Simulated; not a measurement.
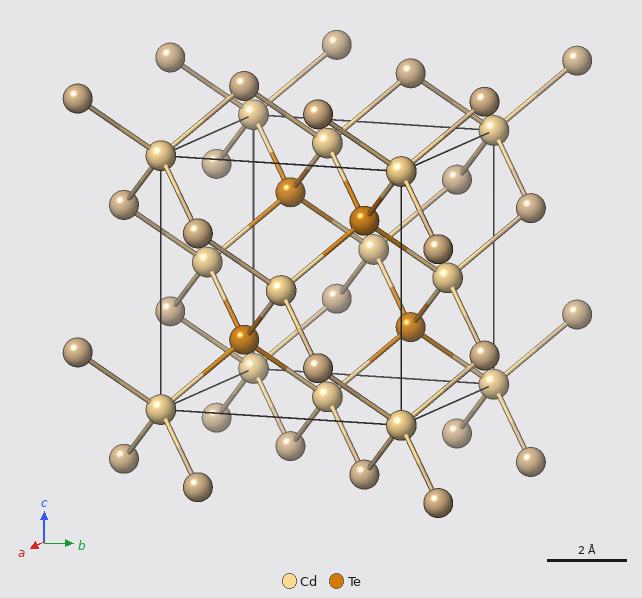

We look at a ball-and-stick model of the crystal slightly off an axis. The edges of the conventional unit cell are marked. Outside the box, the atoms bonded to those within are drawn, in fainter colours.

CdTe, zinc blende (sphalerite type), space group F-43m (No. 216), a = 6.560 Å, b = 6.560 Å, c = 6.560 Å, α = 90.00°, β = 90.00°, γ = 90.00°. Provenance: a structure as deposited in the Crystallography Open Database. Earlier steps of the study may have refined or changed the cell and positions. It was the input of a calculation with the program.

This one geometry was computed with an electronic-structure code (DFT, plane waves, PAW) at six levels of theory: PBE0, dielectric-dependent PBE0 (fraction 1/eps_inf of PBE), HSE06, r2SCAN, PBE with spin-orbit coupling and LC-wPBE. It was relaxed beforehand with r2SCAN.

### Which level gives the highest pressure at this volume, and what does that say about its equilibrium volume?

Highest: dielectric-dependent PBE0 (fraction 1/eps_inf of PBE) (0.7 GPa) and PBE with spin-orbit coupling (1.0 GPa), which points to the largest equilibrium volume. Lowest, with the smallest volume: LC-wPBE (-2.1 GPa). Levels within 0.5 GPa of each other can't be told apart.

### How does the band gap change with the level of theory?

PBE with spin-orbit coupling: a gap of 0.40 eV, direct; r2SCAN: a gap of 1.16 eV, direct; dielectric-dependent PBE0 (fraction 1/eps_inf of PBE): a gap of 1.31 eV, direct; HSE06: a gap of 1.53 eV, direct; PBE0: a gap of 2.16 eV, direct; LC-wPBE: a gap of 6.01 eV, direct.

### Collect the results in a table.

| level | cutoff (eV) | k-mesh of the run's cell | gap (eV) | pressure (GPa) |
| --- | --- | --- | --- | --- |
| PBE0 | 420 | 4×4×4 | 2.16 | 0.1 |
| dielectric-dependent PBE0 (fraction 1/eps_inf of PBE) | 420 | 4×4×4 | 1.31 | 0.7 |
| HSE06 | 420 | 4×4×4 | 1.53 | 0.2 |
| r2SCAN | 500 | 6×6×6 | 1.16 | 0.0 |
| PBE with spin-orbit coupling | 420 | 6×6×6 | 0.40 | 1.0 |
| LC-wPBE | 420 | 4×4×4 | 6.01 | -2.1 |

Gaps are taken on the k-mesh or band path of each run.

Run times: 6 timed runs behind this (inputs of 2 atoms) took 3.9 to 41 s of wall time each (median 24 s), on 2 threads of Arm Neoverse V2. Of these: r2SCAN single point, 3.9 s; LC-wPBE single point, 18 s; PBE0 single point, 29 s; HSE06 single point, 30 s. Launch command: `dft run input.yaml --threads 2 --pin off --max-ram 2211MiB --backend cpu --events-out ev --progress --plain --runs-dir out`. The times give a sense of scale, and aren't a controlled comparison. The hosts were shared, and the program was a development build.
